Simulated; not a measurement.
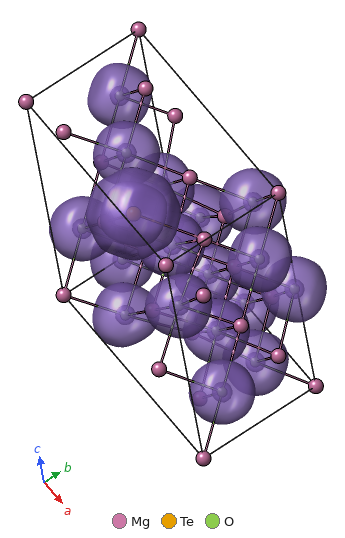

*Mg$_{16}$TeO$_{15}$ (cell with a defect). Isosurface of the ELF at 0.6 (purple), seen slightly off an axis. Core shells and regions of very low density are left out. Sticks mark near contacts.*

Method: DFT PBEsol, scalar-relativistic, plane waves, PAW.

In a PAW calculation such maps are meaningful between the atoms, not at the nuclei.

```cif
data_structure
_symmetry_space_group_name_H-M 'P 1'
_symmetry_Int_Tables_number 1
_cell_length_a 7.2989
_cell_length_b 7.2989
_cell_length_c 7.2989
_cell_angle_alpha 109.471
_cell_angle_beta 109.471
_cell_angle_gamma 109.471
_cell_volume 299.34
loop_
_atom_site_label
_atom_site_type_symbol
_atom_site_fract_x
_atom_site_fract_y
_atom_site_fract_z
_atom_site_occupancy
Mg1 Mg 0.78058 0.25000 0.03058 1
Mg2 Mg 0.00000 0.00000 0.00000 1
Mg3 Mg 0.78058 0.53058 0.75000 1
Mg4 Mg 0.00000 0.25000 0.75000 1
Mg5 Mg 0.21942 0.96942 0.75000 1
Mg6 Mg 0.25000 0.75000 0.00000 1
Mg7 Mg 0.50000 0.53058 0.03058 1
Mg8 Mg 0.75000 0.00000 0.25000 1
Mg9 Mg 0.75000 0.75000 0.50000 1
Mg10 Mg 0.00000 0.50000 0.50000 1
Mg11 Mg 0.21942 0.25000 0.46942 1
Mg12 Mg 0.50000 0.96942 0.46942 1
Mg13 Mg 0.50000 0.75000 0.75000 1
Mg14 Mg 0.00000 0.75000 0.25000 1
Mg15 Mg 0.25000 0.50000 0.25000 1
Mg16 Mg 0.50000 0.25000 0.25000 1
Te1 Te 0.50000 0.25000 0.75000 1
O1 O 0.75734 0.99266 0.75000 1
O2 O 0.50000 0.50734 0.49266 1
O3 O 0.75734 0.25000 0.49266 1
O4 O 0.98532 0.99266 0.49266 1
O5 O 0.00000 0.75000 0.75000 1
O6 O 0.24266 0.50734 0.75000 1
O7 O 0.50000 0.99266 0.00734 1
O8 O 0.50000 0.75000 0.25000 1
O9 O 0.75734 0.50734 0.26468 1
O10 O 0.00000 0.25000 0.25000 1
O11 O 0.24266 0.99266 0.23532 1
O12 O 0.24266 0.73532 0.49266 1
O13 O 0.75734 0.76468 0.00734 1
O14 O 0.01468 0.50734 0.00734 1
O15 O 0.24266 0.25000 0.00734 1
```

### What do the ELF domains correspond to?

At this value the surface marks out 15 regions wrapped around O (the valence shell of each) and one region wrapped around Te (its valence shell), counted in one cell of 32 atoms. Any copies at cell faces, edges or corners count once. Along the contacts the grid gives the following. Mg–O (1.85 Å): the ELF peaks at about 0.85 in the valence shell of O, 0.6 Å from its nucleus, and is about 0.35 at the midpoint (a largely ionic contact). Mg–Te (2.36 Å): the ELF is about 0.70 at the midpoint.

Timing: the PBEsol relaxation behind this (32 atoms in its input) needed 7.9 s of wall time on 8 threads of Arm Neoverse V1, with a peak memory of 0.8 GiB. Launch command: `dft run input.yaml --threads 8 --pin off --max-ram 16384MiB --backend cpu --events-out ev --progress --plain --runs-dir out`. The host was shared with other jobs. The program was a development build.
